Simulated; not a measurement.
**Energy of Hf along a strain of the cell**

System: Hf (P6₃/mmc, 2 atoms in the cell).
Method: DFT, PBEsol, all-electron LAPW, scalar-relativistic, no spin polarisation.

The 6 runs differ only in the geometry, by a strain of the cell at fixed fractional positions. Against run 4, the strain is εzz = η. The structure derives from an entry of the Crystallography Open Database.

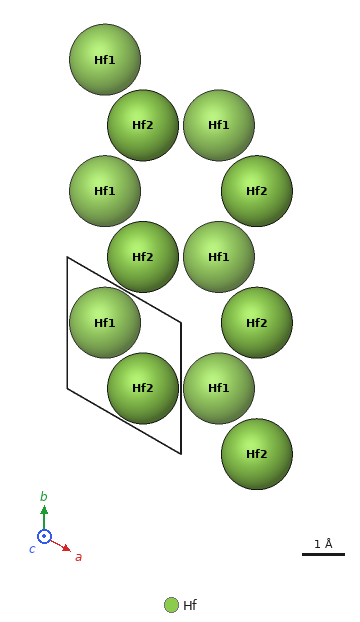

Figure 1. The structure of run 4 (spheres-only view of the cell of the calculation, repeated 2 × 3 × 1, along the c axis; atoms are numbered from 1 in the order of the input).

**Input of run 4**
```yaml
crystal:
  lattice:
    - [3.1966985242, 0.0, 0.0]
    - [-1.5983492621, 2.7684221302, 0.0]
    - [0.0, 0.0, 5.108378]
  atoms:
    - { symbol: Hf, position: [0.3333333333, 0.6666666667, 0.25] }
    - { symbol: Hf, position: [0.6666666667, 0.3333333333, 0.75] }
kpoints:
  mp_grid: { grid: [13, 13, 7] }
  band_path:
    path:
      - [0.0, 0.0, 0.0]
      - [0.5, 0.0, 0.0]
      - [0.3333333333, 0.3333333333, 0.0]
      - [0.0, 0.0, 0.0]
      - [0.0, 0.0, 0.5]
      - [0.5, 0.0, 0.5]
      - [0.3333333333, 0.3333333333, 0.5]
      - [0.0, 0.0, 0.5]
      - [0.5, 0.0, 0.5]
    npoints: 5
scf:
  occupations: { method: fermi_dirac, width: 0.05 }
hamiltonian:
  xc: pbesol
  pseudopotentials: { kind: all_electron, lapw: { basis_error: 0.0005 } }
output:
  forces: true
  stress: true
  eigenvalues: true
```

Command:
```bash
dft run input.yaml --threads 1 --pin off --max-ram 3072MiB --backend cpu --events-out ev --progress --plain --runs-dir out
```

Run 2 differs from it as follows:
```diff
-    - [0.0, 0.0, 5.108378]
+    - [0.0, 0.0, 4.956644]
```

**Results, with one run withheld**

```tsv
run	strain parameter η (%)	free energy per atom, from the lowest run given (meV)	pressure (GPa)
1	−3.9604	0.82	−0.25
2	−2.9703	?	?
3	−1.9802	0.00	−2.61
4	0.0000	10.66	−4.72
5	0.9901	19.79	−5.68
6	1.9802	31.20	−6.58
```

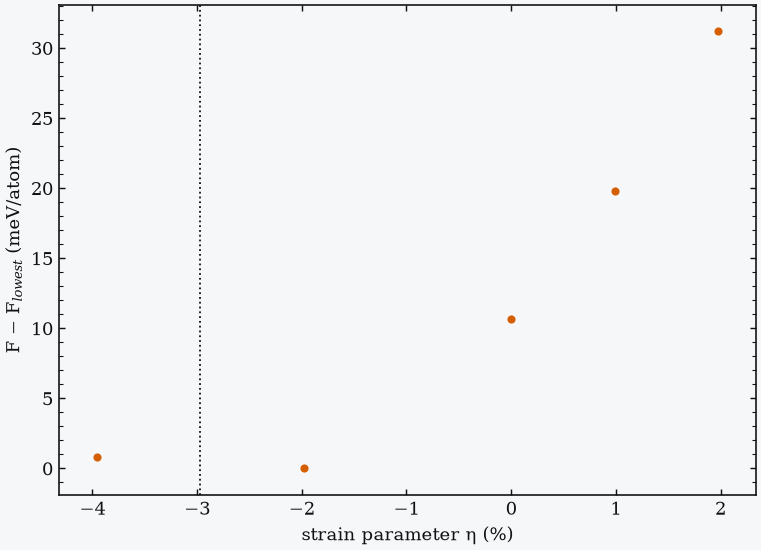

Figure 2. Free energy per atom of the runs given; the dotted line marks run 2.

Estimate the energy of run 2 from the others.

A cubic polynomial in the coordinate, fitted to the 5 runs given, misses them by under 0.01 meV per atom. With x = η + 0.5941, it reads F = 6.3501 + 6.4778 x + 1.3213 x² − 0.034163 x³ (meV per atom). At run 2 it gives −1.12 meV per atom, and the run itself gives −1.10. The fit has its minimum at η = −2.8483 %.

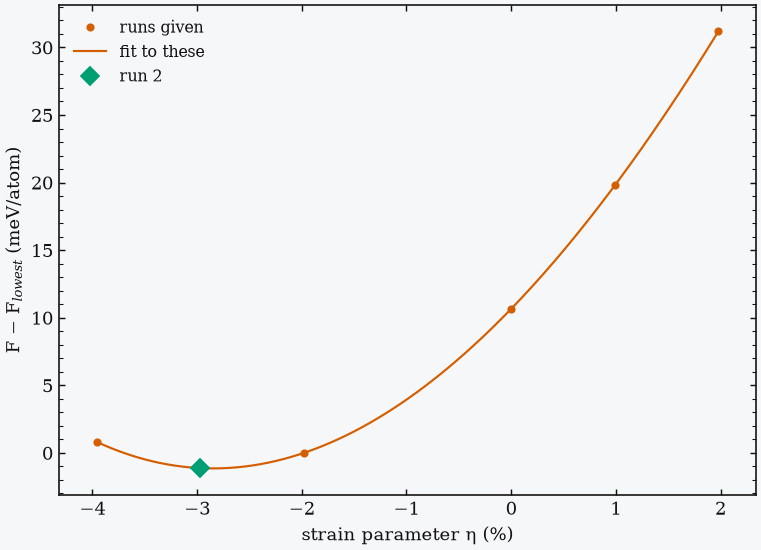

Figure 3. The fit and the withheld run.

**Output, shortened to warnings, some set-up lines, iterations and results (run 2)**
```
Basis set: ecut = 238.07434049089838 eV, 367 PW (Γ), exchange–correlation at level 2
Symmetry: 24 space group operations
k-points: 84 of 1183
Initial density: superposition of atomic densities (chi_scale 0.1, normalization cell)
[...]
SCF iter   1: F=—  HF=-820254.126075 eV  |F-HF|=—  |Δ(HF+E_count)|=         —  Δρ=2.40e-2  dr2=2.23e-1  ethr=3.08e-4  ⟨swp⟩=2.6  Hψ=22891  notcnv=0
SCF iter   2: F=—  HF=-820253.920775 eV  |F-HF|=—  |Δ(HF+E_count)|=   2.05e-1  Δρ=1.46e-2  dr2=9.55e-2  ethr=3.08e-4  ⟨swp⟩=2.0  Hψ=11676  notcnv=0
SCF iter   3: F=—  HF=-820253.884226 eV  |F-HF|=—  |Δ(HF+E_count)|=   3.65e-2  Δρ=1.06e-2  dr2=5.25e-2  ethr=1.33e-4  ⟨swp⟩=2.0  Hψ=11037  notcnv=0
SCF iter   4: F=—  HF=-820253.862923 eV  |F-HF|=—  |Δ(HF+E_count)|=   2.13e-2  Δρ=5.59e-3  dr2=1.66e-2  ethr=7.29e-5  ⟨swp⟩=2.0  Hψ=10481  notcnv=0
SCF iter   5: F=—  HF=-820253.861344 eV  |F-HF|=—  |Δ(HF+E_count)|=         —  Δρ=1.17e-3  dr2=7.60e-4  ethr=1.06e-6  ⟨swp⟩=2.0  Hψ=18558  notcnv=0
SCF iter   6: F=—  HF=-820253.861377 eV  |F-HF|=—  |Δ(HF+E_count)|=   3.30e-5  Δρ=3.79e-4  dr2=7.09e-5  ethr=1.06e-6  ⟨swp⟩=2.0  Hψ=11044  notcnv=0
SCF iter   7: F=—  HF=-820253.861374 eV  |F-HF|=—  |Δ(HF+E_count)|=   3.70e-6  Δρ=1.15e-4  dr2=8.01e-6  ethr=9.85e-8  ⟨swp⟩=2.0  Hψ=11044  notcnv=0
SCF iter   8: F=—  HF=-820253.861372 eV  |F-HF|=—  |Δ(HF+E_count)|=   1.26e-6  Δρ=2.91e-5  dr2=5.27e-7  ethr=1.11e-8  ⟨swp⟩=2.0  Hψ=11044  notcnv=0
SCF iter   9: F=-820253.861372 eV  HF=-820253.861372 eV  |F-HF|=2.27e-8  |Δ(HF+E_count)|=   1.35e-7  Δρ=1.09e-5  dr2=5.77e-8  ethr=7.32e-10  ⟨swp⟩=2.0  Hψ=11044  notcnv=0
SCF 1 converged in 9 iterations: F = -820253.861372 eV  dr2 = 5.77e-8
NSCF: frozen V_eff on 41 k-points
SCF converged after 9 iterations
Free energy (F): -820253.861372 eV
Harris-Foulkes:  -820253.861372 eV  (|F-HF|=2.27e-8)
Internal energy: -820253.848247 eV  (E = F + TS)
E sigma→0 (E₀):  -820253.854810 eV
Entropy (-TS):   -0.013125 eV (-6.563 meV/atom)
Fermi energy:    20.514928 eV
--- Per-component energies (eV) ---
  E_band       = -3505.030364
  E_kinetic    = 912603.781875
  E_xc         = -16581.479621
  E_electrostatic = -1716276.150501  (all electrons and nuclei)
  E_smearing   = -0.013125  (= −TS)
  E_closure    = 0.000000  (closes the sum)
  E_atoms      = -820238.075759  (free atoms, spherical and without spin; not in F)
  Σ components = -820253.861372   (vs F -820253.861372, Δ=0.00e0)
  Basis errors (estimates in eV, not in F): energy 1.2e-4 per atom: plane waves 9.6e-5 (4.9e-5 summed), levels above the bands 2.6e-70, relativity 1.7e-8, radial functions 2.0e-5, core shells 2.7e-7; eigenvalues (radial functions only) 4.3e-7; not estimated: angular momenta, meshes, grids; target …
--- Forces (eV/Å), atoms counted from 1 ---
  atom   1  Hf     0.00000000    -0.00000000     0.00000000
  atom   2  Hf     0.00000000     0.00000000     0.00000000
  max |Σ_I F_I| component: 0.00e0 eV/Å
--- Stress (GPa, compression-positive) ---
       -2.328968      -0.000000       0.000000
        0.000000      -2.328968       0.000000
        0.000000       0.000000       0.283635
  P = ⅓ Tr σ = -1.4581 GPa (-14.581 kbar)
```

Notes: Spin–orbit coupling is left out, which matters for Hf.

Cost: 6 timed runs behind this (inputs of 2 atoms) took 29 to 31 s of wall time each (median 30 s), on one thread of Intel Xeon Platinum 8488C (Sapphire Rapids). The hosts were shared with other jobs. The program was a development build.
